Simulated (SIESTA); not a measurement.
## A series of single points on Au

System: Au (Im-3m, 1 atom in the cell).
Method: Kohn-Sham DFT of a periodic cell, PBE, PseudoDojo 0.4 standard, converted to PSML, no spin polarisation (SIESTA 5.4.2).

The 7 runs differ only in the geometry, by an even scaling of the cell at fixed fractional positions. The structure derives from a Materials Project entry.

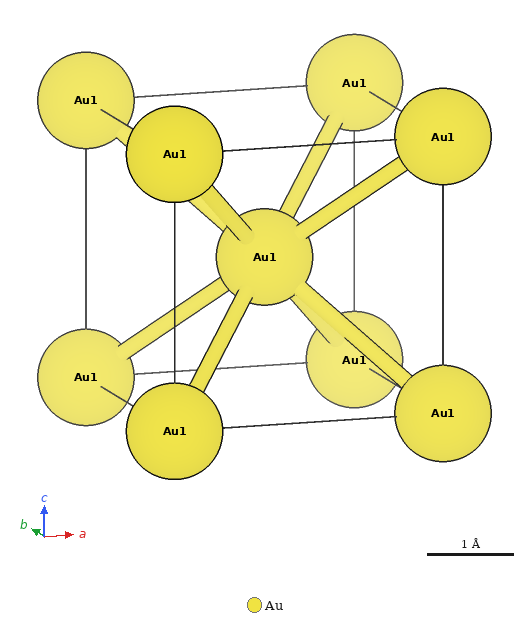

Figure 1. The structure of run 4 (ball-and-stick view of the cell 2 times as large as that of the calculation, set on its symmetry axes, seen slightly off an axis; atoms are numbered from 1 in the order of the input).

## Input file of run 4
```
SystemName                      Au
SystemLabel                     Au
NumberOfSpecies                 1
NumberOfAtoms                   1
%block ChemicalSpeciesLabel
  1  79 Au
%endblock ChemicalSpeciesLabel

UseStructFile                   true

%block kgrid.MonkhorstPack
   11   0   0  0.0
    0  11   0  0.0
    0   0  11  0.0
%endblock kgrid.MonkhorstPack
XC.Functional                   GGA
XC.Authors                      PBE
PAO.BasisSize                   DZP
PAO.EnergyShift                 0.003 Ry
Mesh.Cutoff                     800 Ry
OccupationFunction              FD
ElectronicTemperature           0.05 eV
MaxSCFIterations                120
SCF.MustConverge                false
SCF.Mixer.Method                Pulay
SCF.Mixer.Weight                0.25
SCF.Mixer.History               8
SCF.DM.Tolerance                5.0e-05
SCF.H.Tolerance                 1.0e-03 eV
WriteForces                     true
Charge.Mulliken                 end
Charge.Hirshfeld                end
Charge.Voronoi                  end
SaveRho                         true
SaveElectrostaticPotential      true
%block PAO.Basis
  Au 5
  n=5 0 2
    2.662 0.000
  n=6 0 2
    7.025 0.000
  n=5 1 2
    3.170 0.000
  n=6 1 1
    7.025
  n=5 2 2
    5.458 0.000
%endblock PAO.Basis
```

## File Au.STRUCT_IN of run 4
```
  -1.6572690000     1.6572690000     1.6572690000
   1.6572690000    -1.6572690000     1.6572690000
   1.6572690000     1.6572690000    -1.6572690000
1
1  79    0.0000000000     0.0000000000     0.0000000000
```

Command:
```bash
siesta Au.fdf > Au.out 2>&1
```

Run 2 has the same physical settings and fractional positions; its lattice vectors (Å) are:
```
  -1.634871    1.634871    1.634871
   1.634871   -1.634871    1.634871
   1.634871    1.634871   -1.634871
```

## Results, with one run withheld

| run | volume per atom (Å³) | free energy per atom, from the lowest run given (meV) | pressure (GPa) |
| --- | --- | --- | --- |
| 1 | 17.115 | 32.40 | 10.13 |
| 2 | 17.479 | ? | ? |
| 3 | 17.843 | 3.42 | 2.97 |
| 4 | 18.207 | 0.00 | 0.05 |
| 5 | 18.571 | 3.16 | −2.67 |
| 6 | 18.935 | 12.05 | −5.05 |
| 7 | 19.299 | 25.83 | −7.06 |

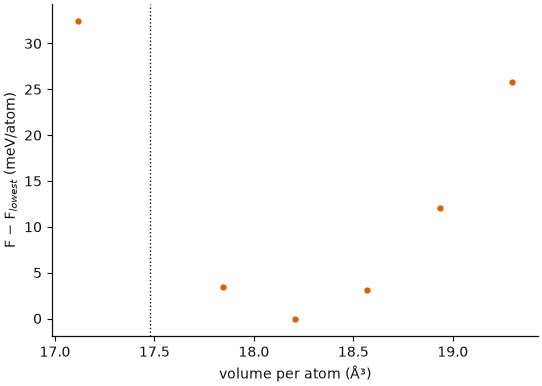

Figure 2. Free energy per atom of the runs given; the dotted line marks run 2.

What should run 2 give?

A cubic polynomial in V^(−2/3) (the Birch–Murnaghan form), fitted to the 6 runs given, misses them by at most 0.07 meV per atom. With x = V^(−2/3) − 0.14398 Å⁻², it reads F = 0.30453 − 895.4 x + 8.5814e+05 x² + 2.4382e+06 x³ (meV per atom). At run 2 it gives 13.85 meV per atom, and the run itself gives 13.85. The slope of the fit gives a pressure −dF/dV of 6.32 GPa there, and the run prints 6.34 GPa. The fit has its minimum at 18.205 Å³ per atom, where V d²F/dV² gives 141 GPa: the bulk modulus at this level, since symmetry fixes the shape and the positions.

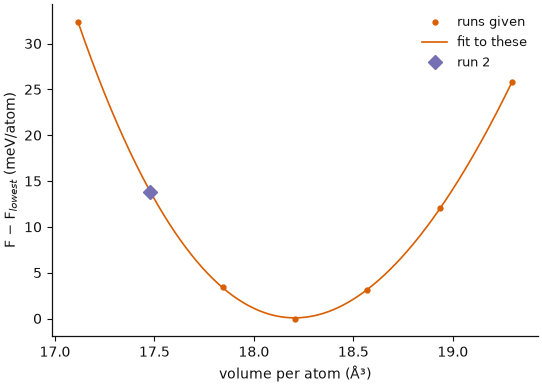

Figure 3. The fit and the withheld run.

## Some lines of the output (run 2)
```
[...]
outcell: Cell volume (Ang**3)        :     17.4787
stepf: Fermi-Dirac step function
siesta: Etot    =     -4030.836225
siesta: FreeEng =     -4030.841549
        iscf     Eharris(eV)        E_KS(eV)     FreeEng(eV)     dDmax    Ef(eV) dHmax(eV)
siesta: E_KS(eV) =            -4032.2343
siesta: E_KS - E_eggbox =     -4032.2343
siesta: Etot    =     -4032.234273
siesta: FreeEng =     -4032.239747
siesta:         Fermi =      -2.593458
siesta: Cell volume =         17.478745 Ang**3
    Orbital volume contribution        =           0.822382 eV
```

Notes: Points of doubt noted for this run: mulliken charges of long orbitals. Spin–orbit coupling is left out, which matters for Au. With a small basis of atomic orbitals these values can differ much from converged plane-wave results.

Timing: 7 timed runs behind this (PBE single point) took 17 to 28 s of wall time each (median 22 s), on one thread of Intel Xeon at 2.7 GHz. Launch command of the longest: `siesta < Au.fdf > Au.out 2>&1`. The hosts were shared with other jobs.
